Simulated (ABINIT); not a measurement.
Run report: TiPt$_{3}$, optical-spectrum calculation (part 1 of 2)

The run: optical-spectrum calculation of TiPt$_{3}$ (Pm-3m, 4 atoms in the cell). Method and program: Kohn-Sham DFT of a periodic cell, PBE, PseudoDojo NC SR PBE v0.4.1 standard, no spin polarisation (ABINIT 10.8.3).

The structure derives from an entry of the Crystallography Open Database.

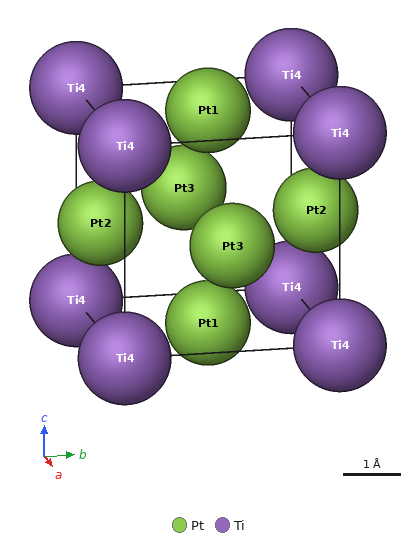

Figure 1. The input geometry (spheres-only view of the cell of the calculation, seen slightly off an axis; atoms are numbered from 1 in the order of the input). An atom can appear more than once, as a periodic image.

Summary

| quantity | value |
| --- | --- |
| outcome | converged |
| space group (tolerance 0.01 Å) | Pm-3m (221) |
| electrons treated | 66 |
| free energy | −12279.2374 eV |
| pressure | 7.07 GPa |
| largest force (length of the vector) | under 0.001 eV/Å |
| hardware | 4 threads of Arm Neoverse V1, 24 GiB of memory available, shared host |
| wall time | 6 min (CPU time 24 min) |
| peak memory | 7.1 GiB |

Notes

Further notes kept with the run: Slow version without MPI-IO support. Processors send data to master. Points of doubt noted for this run: cutoff too low for stress; no intraband term. Spin–orbit coupling is left out, which matters for Pt. The cell is under a pressure of 7.1 GPa at this level, so it is not at its volume of zero pressure.

The input
```
# Datasets
ndtset 3

# Pseudopotentials
pp_dirpath "./"
pseudos "Pt.upf, Ti.upf"

# Structure
acell 3*1.0
rprim
     7.3642627077     0.0000000000     0.0000000000
     0.0000000000     7.3642627077     0.0000000000
     0.0000000000     0.0000000000     7.3642627077
ntypat 2
znucl 78 22
natom 4
typat 1 1 1 2
xred
            1/2            1/2            0.0
            1/2            0.0            1/2
            0.0            1/2            1/2
            0.0            0.0            0.0

# Plane-wave basis
ecut 35.0

# k points
ngkpt 12 12 12
nshiftk 1
shiftk 0.5 0.5 0.5
istwfk *1

# Exchange and correlation
ixc 11

# Bands and occupations
occopt 6
tsmear 0.00367493

# SCF cycle
nstep 80

# Output
iomode 3
prteig 0
prtebands 0

# Dataset 1: ground state
nband1 40
tolvrs1 1.0e-12
prtden1 1
prtwf1 0
kptopt1 1

# Dataset 2: empty bands at fixed density
iscf2 -3
getden2 1
nband2 43
nbdbuf2 4
tolwfr2 1.0e-12
nstep2 120
prtden2 0
kptopt2 1

# Dataset 3: wave functions and velocity matrix elements in the full zone
optdriver3 8
wfk_task3 "wfk_optics_fullbz"
getwfk3 2
nband3 39
kptopt3 1
prtevk3 1
inclvkb3 2
```

File optic.abi
```
&FILES
 ddkfile_1 = 'runo_DS3_1_EVK.nc',
 ddkfile_2 = 'runo_DS3_2_EVK.nc',
 ddkfile_3 = 'runo_DS3_3_EVK.nc',
 wfkfile = 'runo_DS3_WFK.nc'
/
&PARAMETERS
 broadening = 0.007350,
 domega = 0.002,
 maxomega = 0.8,
 scissor = 0.000000,
 tolerance = 0.002
/
&COMPUTATIONS
 num_lin_comp = 1,
 lin_comp = 11,
 num_nonlin_comp = 0
/
```

Run as:
```bash
mpirun --bind-to none -np 4 abinit run.abi > log 2>&1
optic optic.abi > optic.log 2>&1
```

Log
```
.Version 10.8.3 of ABINIT
 DATASET    1 : space group Pm -3 m (#221); Bravais cP (primitive cubic)
================================================================================
 Values of the parameters that define the memory need for DATASET  1.
     intxc =       0    ionmov =       0      iscf =       7    lmnmax =       8
     lnmax =       8     mgfft =      40  mpssoang =       4    mqgrid =    3001
     natom =       4  nloc_mem =       1    nspden =       1   nspinor =       1
    nsppol =       1      nsym =      48    n1xccc =    2501    ntypat =       2
    occopt =       6   xclevel =       2
       mpw =        3965          nfft =       64000          nkpt =          56
================================================================================
================================================================================

 DATASET    2 : space group Pm -3 m (#221); Bravais cP (primitive cubic)
================================================================================
 Values of the parameters that define the memory need for DATASET  2.
     intxc =       0    ionmov =       0      iscf =      -3    lmnmax =       8
     lnmax =       8     mgfft =      40  mpssoang =       4    mqgrid =    3001
     natom =       4  nloc_mem =       1    nspden =       1   nspinor =       1
    nsppol =       1      nsym =      48    n1xccc =    2501    ntypat =       2
    occopt =       6   xclevel =       2
       mpw =        3965          nfft =       64000          nkpt =          56
================================================================================
================================================================================

 DATASET    3 : space group Pm -3 m (#221); Bravais cP (primitive cubic)
================================================================================
 Values of the parameters that define the memory need for DATASET  3.
     intxc =       0    ionmov =       0      iscf =       7    lmnmax =       8
     lnmax =       8     mgfft =      40  mpssoang =       4    mqgrid =    3001
     natom =       4  nloc_mem =       1    nspden =       1   nspinor =       1
    nsppol =       1      nsym =      48    n1xccc =    2501    ntypat =       2
    occopt =       6   xclevel =       2
       mpw =        3965          nfft =       64000          nkpt =          56
================================================================================
================================================================================

--------------------------------------------------------------------------------
------------- Echo of variables that govern the present computation ------------
--------------------------------------------------------------------------------
 -outvars: echo values of preprocessed input variables --------
            acell      1.0000000000E+00  1.0000000000E+00  1.0000000000E+00 Bohr
              amu      1.95080000E+02  4.78800000E+01
             ecut      3.50000000E+01 Hartree
           getden1          0
           getden2          1
           getden3          0
           getwfk1          0
           getwfk2          0
           getwfk3          2
             iscf1          7
             iscf2         -3
             iscf3          7
              ixc          11
           jdtset        1    2    3
                       outvar_i_n : Printing only first  50 k-points.
         kptrlatt       12    0    0      0   12    0      0    0   12
          kptrlen      8.83711525E+01
            natom           4
            nband1         40
            nband2         43
            nband3         39
           nbdbuf1          0
           nbdbuf2          4
           nbdbuf3          0
           ndtset           3
            ngfft          40      40      40
             nkpt          56
            nstep1         80
            nstep2        120
            nstep3         80
             nsym          48
           ntypat           2
                       prtocc : prtvol=0, do not print more k-points.
                       prtocc : prtvol=0, do not print more k-points.
                       prtocc : prtvol=0, do not print more k-points.
           occopt           6
        optdriver1          0
        optdriver2          0
        optdriver3          8
           prtden1          1
           prtden2          0
           prtden3          1
        prtebands           0
           prteig           0
           prtevk1          0
           prtevk2          0
           prtevk3          1
            prtwf1          0
            prtwf2          1
            prtwf3          1
            rprim      7.3642627077E+00  0.0000000000E+00  0.0000000000E+00
                       0.0000000000E+00  7.3642627077E+00  0.0000000000E+00
                       0.0000000000E+00  0.0000000000E+00  7.3642627077E+00
           shiftk      5.00000000E-01  5.00000000E-01  5.00000000E-01
          spgroup         221
           tolvrs1     1.00000000E-12
           tolvrs2     0.00000000E+00
           tolvrs3     0.00000000E+00
           tolwfr1     0.00000000E+00
           tolwfr2     1.00000000E-12
           tolwfr3     0.00000000E+00
           tsmear      3.67493000E-03 Hartree
            typat      1  1  1  2
         wfk_task1          0
         wfk_task2          0
         wfk_task3          7
                       outvars : Printing only first  50 k-points.
           xangst      1.9484999987E+00  1.9484999987E+00  0.0000000000E+00
                       1.9484999987E+00  0.0000000000E+00  1.9484999987E+00
                       0.0000000000E+00  1.9484999987E+00  1.9484999987E+00
                       0.0000000000E+00  0.0000000000E+00  0.0000000000E+00
            xcart      3.6821313538E+00  3.6821313538E+00  0.0000000000E+00
                       3.6821313538E+00  0.0000000000E+00  3.6821313538E+00
                       0.0000000000E+00  3.6821313538E+00  3.6821313538E+00
                       0.0000000000E+00  0.0000000000E+00  0.0000000000E+00
             xred      5.0000000000E-01  5.0000000000E-01  0.0000000000E+00
                       5.0000000000E-01  0.0000000000E+00  5.0000000000E-01
                       0.0000000000E+00  5.0000000000E-01  5.0000000000E-01
                       0.0000000000E+00  0.0000000000E+00  0.0000000000E+00
            znucl       78.00000   22.00000

================================================================================

 chkinp: Checking input parameters for consistency, jdtset=   1.

 chkinp: Checking input parameters for consistency, jdtset=   2.

 chkinp: Checking input parameters for consistency, jdtset=   3.

================================================================================
== DATASET  1 ==================================================================

--- !DatasetInfo
iteration_state: {dtset: 1, }
dimensions: {natom: 4, nkpt: 56, mband: 40, nsppol: 1, nspinor: 1, nspden: 1, mpw: 3965, }
cutoff_energies: {ecut:  35.0, pawecutdg:  -1.0, }
electrons: {nelect:   6.60000000E+01, charge:   0.00000000E+00, occopt:   6.00000000E+00, tsmear:   3.67493000E-03, }
meta: {optdriver: 0, ionmov: 0, optcell: 0, iscf: 7, paral_kgb: 0, }
...

 Exchange-correlation functional for the present dataset will be:
  GGA: Perdew-Burke-Ernzerhof functional - ixc=11
  J.P.Perdew, K.Burke, M.Ernzerhof, PRL 77, 3865 (1996)

 Real(R)+Recip(G) space primitive vectors, cartesian coordinates (Bohr,Bohr^-1):
 R(1)=  7.3642627  0.0000000  0.0000000  G(1)=  0.1357909  0.0000000  0.0000000
 R(2)=  0.0000000  7.3642627  0.0000000  G(2)=  0.0000000  0.1357909  0.0000000
 R(3)=  0.0000000  0.0000000  7.3642627  G(3)=  0.0000000  0.0000000  0.1357909
 Unit cell volume ucvol=  3.9938138E+02 bohr^3
 Angles (23,13,12)=  9.00000000E+01  9.00000000E+01  9.00000000E+01 degrees

 getcut: wavevector=  0.0000  0.0000  0.0000  ngfft=  40  40  40
         ecut(hartree)=     35.000   => boxcut(ratio)=   2.03954

--- Pseudopotential description ------------------------------------------------
- pspini: atom type   1  psp file is ./Pt.upf
  78.00000  18.00000  171031                  znucl, zion, pspdat
12 -101130 3 -1 1374                          pspcod,pspxc,lmax,lloc,mmax
     nproj     2     2     2     2

- pspini: atom type   2  psp file is ./Ti.upf
  22.00000  12.00000  171031                  znucl, zion, pspdat
12 -101130 2 -1 1586                          pspcod,pspxc,lmax,lloc,mmax
     nproj     2     2     2     0

   6.22391002E+03                                ecore*ucvol(ha*bohr**3)
--------------------------------------------------------------------------------

================================================================================

--- !BeginCycle
iteration_state: {dtset: 1, }
solver: {iscf: 7, nstep: 80, nline: 4, wfoptalg: 0, }
tolerances: {tolvrs: 1.00E-12, }
...

     iter   Etot(hartree)      deltaE(h)  residm     vres2
 ETOT  1  -450.61162347643    -4.506E+02 3.947E-01 1.223E+03
 ETOT  2  -450.17457416426     4.370E-01 1.216E-01 4.994E+03
 ETOT  3  -451.23724881779    -1.063E+00 1.304E-01 4.231E+01
 ETOT  4  -451.24739918369    -1.015E-02 3.880E-02 2.837E+01
 ETOT  5  -451.25321495946    -5.816E-03 1.261E-02 1.932E+00
 ETOT  6  -451.25360410841    -3.891E-04 8.785E-03 2.020E-01
 ETOT  7  -451.25363722036    -3.311E-05 3.215E-03 6.035E-02
 ETOT  8  -451.25365082597    -1.361E-05 1.614E-03 2.592E-04
 ETOT  9  -451.25365088398    -5.801E-08 5.173E-04 4.674E-06
 ETOT 10  -451.25365088497    -9.925E-10 5.716E-04 4.133E-07
 ETOT 11  -451.25365088508    -1.084E-10 2.967E-04 5.124E-10
 ETOT 12  -451.25365088508    -7.958E-13 3.949E-04 1.245E-12
 ETOT 13  -451.25365088507     4.263E-12 1.995E-04 1.574E-14

 At SCF step   13       vres2   =  1.57E-14 < tolvrs=  1.00E-12 =>converged.

 Cartesian components of stress tensor (hartree/bohr^3)
  sigma(1 1)= -2.40159473E-04  sigma(3 2)=  0.00000000E+00
  sigma(2 2)= -2.40159473E-04  sigma(3 1)=  0.00000000E+00
  sigma(3 3)= -2.40159473E-04  sigma(2 1)=  0.00000000E+00

--- !ResultsGS
iteration_state: {dtset: 1, }
comment   : Summary of ground state results
lattice_vectors:
- [  7.3642627,   0.0000000,   0.0000000, ]
- [  0.0000000,   7.3642627,   0.0000000, ]
- [  0.0000000,   0.0000000,   7.3642627, ]
lattice_lengths: [   7.36426,    7.36426,    7.36426, ]
lattice_angles: [ 90.000,  90.000,  90.000, ] # degrees, (23, 13, 12)
lattice_volume:   3.9938138E+02
convergence: {deltae:  4.263E-12, res2:  1.574E-14, residm:  1.995E-04, diffor: null, }
etotal    :  -4.51253651E+02
entropy   :   0.00000000E+00
fermie    :   5.99950005E-01
cartesian_stress_tensor: # hartree/bohr^3
- [ -2.40159473E-04,   0.00000000E+00,   0.00000000E+00, ]
- [  0.00000000E+00,  -2.40159473E-04,   0.00000000E+00, ]
- [  0.00000000E+00,   0.00000000E+00,  -2.40159473E-04, ]
pressure_GPa:   7.0657E+00
xred      :
- [  5.0000E-01,   5.0000E-01,   0.0000E+00, Pt]
- [  5.0000E-01,   0.0000E+00,   5.0000E-01, Pt]
- [  0.0000E+00,   5.0000E-01,   5.0000E-01, Pt]
- [  0.0000E+00,   0.0000E+00,   0.0000E+00, Ti]
cartesian_forces: # hartree/bohr
- [ -0.00000000E+00,  -0.00000000E+00,  -0.00000000E+00, ]
- [ -0.00000000E+00,  -0.00000000E+00,  -0.00000000E+00, ]
- [ -0.00000000E+00,  -0.00000000E+00,  -0.00000000E+00, ]
- [ -0.00000000E+00,  -0.00000000E+00,  -0.00000000E+00, ]
force_length_stats: {min:   0.00000000E+00, max:   0.00000000E+00, mean:   0.00000000E+00, }
...

 Integrated electronic density in atomic spheres:
```
